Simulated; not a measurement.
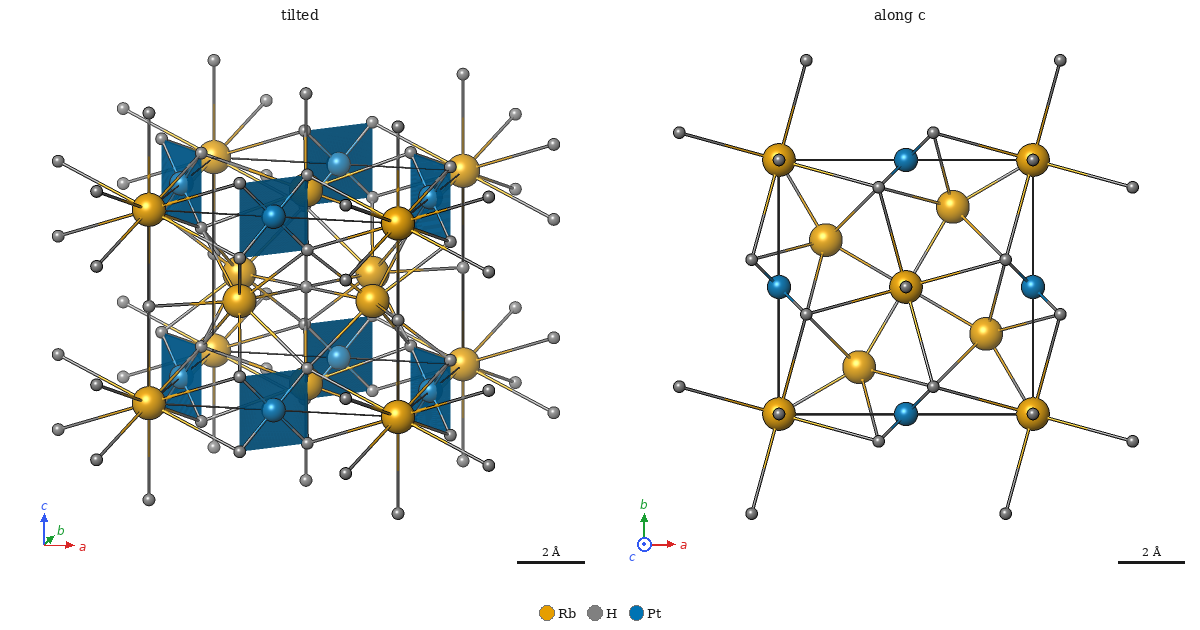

Polyhedral representation of a periodic structure, projected slightly off an axis and along the c axis. One conventional unit cell is framed, with atoms on its boundary repeated. Some atoms of the next cells are drawn as well.

Rb₃H₅Pt, space group P4/mbm (No. 127), a = 7.738 Å, b = 7.738 Å, c = 5.947 Å, α = 90.00°, β = 90.00°, γ = 90.00°. The structure was taken from a structure listed in the Materials Project. Earlier steps of the study may have refined or changed the cell and positions. A calculation with the program used it as input.

This one geometry was computed with an electronic-structure code (DFT, plane waves, PAW) at five levels of theory: PBE0, r2SCAN, HSE06, PBE and PBE with spin-orbit coupling. It was relaxed beforehand with r2SCAN.

Question: How does the band gap change with the level of theory?

Answer: PBE with spin-orbit coupling: a gap of 2.65 eV, indirect; PBE: a gap of 2.67 eV, indirect; r2SCAN: a gap of 3.02 eV, indirect; HSE06: a gap of 3.68 eV, indirect; PBE0: a gap of 4.40 eV, indirect.

Question: Collect the results in a table.

Answer:
| level | cutoff (eV) | k-mesh of the run's cell | gap (eV) | pressure (GPa) |
| --- | --- | --- | --- | --- |
| PBE0 | 420 | 2×2×4 | 4.40 | 0.4 |
| r2SCAN | 500 | 4×4×4 | 3.02 | 0.0 |
| HSE06 | 420 | 2×2×4 | 3.68 | 0.4 |
| PBE | 420 | 4×4×4 | 2.67 | 1.0 |
| PBE with spin-orbit coupling | 420 | 4×4×4 | 2.65 | 0.9 |

Gaps are taken on the k-mesh or band path of each run.

Run times: 5 timed runs behind this (inputs of 18 atoms) needed 22 s to 2.4 min of wall time each (median 43 s), on one NVIDIA H100 GPU, with 4 threads of AMD EPYC 7R13 (Zen 3). Of these: r2SCAN single point, 42 s; PBE band structure, 43 s; PBE0 single point, 52 s; HSE06 single point, 2.4 min. This isn't a like-for-like benchmark. The hosts were shared, and the program was a development build.
